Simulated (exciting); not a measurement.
**A series of single points on Pb**

System: Pb (Fm-3m, 1 atom in the cell).
Method: Kohn-Sham DFT of a periodic cell, PBE, all-electron LAPW+lo, shipped species files, no spin polarisation (exciting sodium).

The 7 runs differ only in the geometry, by an even scaling of the cell at fixed fractional positions. The structure derives from an entry of the Crystallography Open Database.

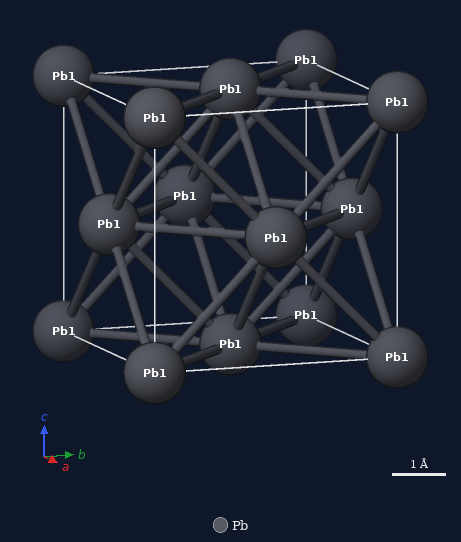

Figure 1. The structure of run 4 (ball-and-stick view of the cell 4 times as large as that of the calculation, set on its symmetry axes, seen slightly off an axis; atoms are numbered from 1 in the order of the input).

## Input of run 4
```
<input>
  <title>Pb</title>
  <structure speciespath="./" tshift="false">
    <crystal scale="1">
      <basevect>0.000000000000 4.677109952971 4.677109952971</basevect>
      <basevect>4.677109952971 0.000000000000 4.677109952971</basevect>
      <basevect>4.677109952971 4.677109952971 0.000000000000</basevect>
    </crystal>
    <species speciesfile="Pb.xml" rmt="2.3">
      <atom coord="0.000000000000 0.000000000000 0.000000000000"/>
    </species>
  </structure>
  <groundstate do="fromscratch" ngridk="9 9 9" rgkmax="9" gmaxvr="14" lmaxapw="10" lmaxmat="10" lmaxvr="8" xctype="GGA_PBE" stype="Fermi Dirac" swidth="0.00183747" nempty="8" ValenceRelativity="iora*" epsengy="1e-05" epspot="1e-05" maxscl="60" tforce="true" outputlevel="normal"/>
</input>
```

Command:
```bash
OMP_NUM_THREADS=1 exciting_smp
```

Run 6 has the same physical settings and fractional positions; its lattice vectors (Å) are:
```
   0.000000    2.507590    2.507590
   2.507590    0.000000    2.507590
   2.507590    2.507590    0.000000
```

## Results, with one run withheld

```tsv
run	volume per atom (Å³)	free energy per atom, from the lowest run given (meV)
1	28.503	55.96
2	29.110	35.39
3	29.716	20.57
4	30.323	10.08
5	30.929	3.49
6	31.535	?
7	32.142	0.00
```

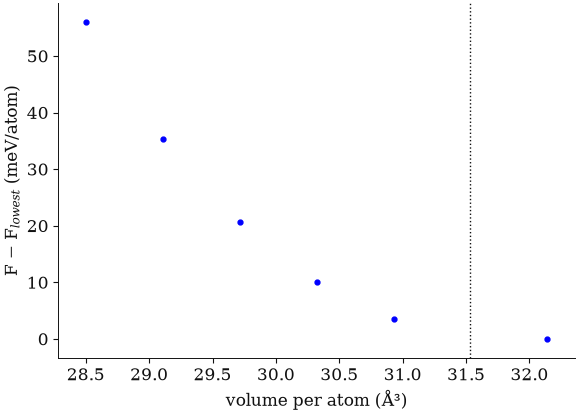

Figure 2. Free energy per atom of the runs given; the dotted line marks run 6.

What should run 6 give?

A cubic polynomial in V^(−2/3) (the Birch–Murnaghan form), fitted to the 6 runs given, misses them by at most 0.11 meV per atom. With x = V^(−2/3) − 0.10339 Å⁻², it reads F = 13.714 + 7177.6 x + 9.9296e+05 x² + 1.6581e+07 x³ (meV per atom). At run 6 it gives 0.36 meV per atom, and the run itself gives 0.26. The fit has its minimum at 31.923 Å³ per atom, where V d²F/dV² gives 34.9 GPa: the bulk modulus at this level, since symmetry fixes the shape and the positions.

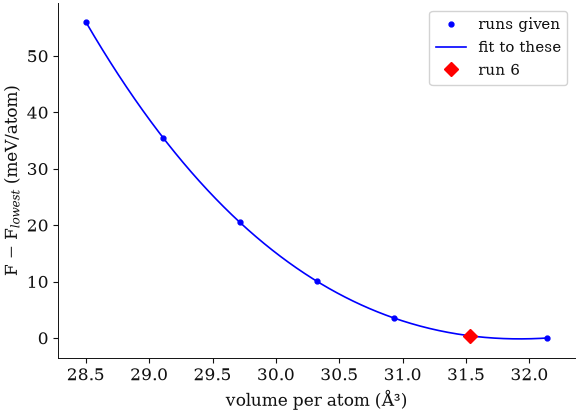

Figure 3. The fit and the withheld run.

## Some lines of the output (run 6)
```
[...]
 DOS at Fermi energy (states/Ha/cell)       :        11.80554445
 Absolute change in total energy   (target) :  0.147410E-03  ( 0.100000E-04)
 Total energy                               :    -20928.66315446
 DOS at Fermi energy (states/Ha/cell)       :        11.80554199
 Absolute change in total energy   (target) :  0.423559E-04  ( 0.100000E-04)
 Total energy                               :    -20928.66315191
 Fermi energy                               :         0.25015143
 DOS at Fermi energy (states/Ha/cell)       :        11.80554707
 Absolute change in total energy   (target) :  0.254385E-05  ( 0.100000E-04)
 Total energy                               :    -20928.66315096
 DOS at Fermi energy (states/Ha/cell)       :        11.80554744
 Absolute change in total energy   (target) :  0.956032E-06  ( 0.100000E-04)
 Total energy                               :    -20928.66315082
 DOS at Fermi energy (states/Ha/cell)       :        11.80554722
```

Notes: Spin–orbit coupling is left out, which matters for Pb.

Wall-clock times: PBE equation of state (6 runs), 21 to 24 s each; PBE single point, 23 s. They ran on one thread of Arm Neoverse V2. Each time covers all that its run computed. The hosts were shared with other jobs, which can slow a run.
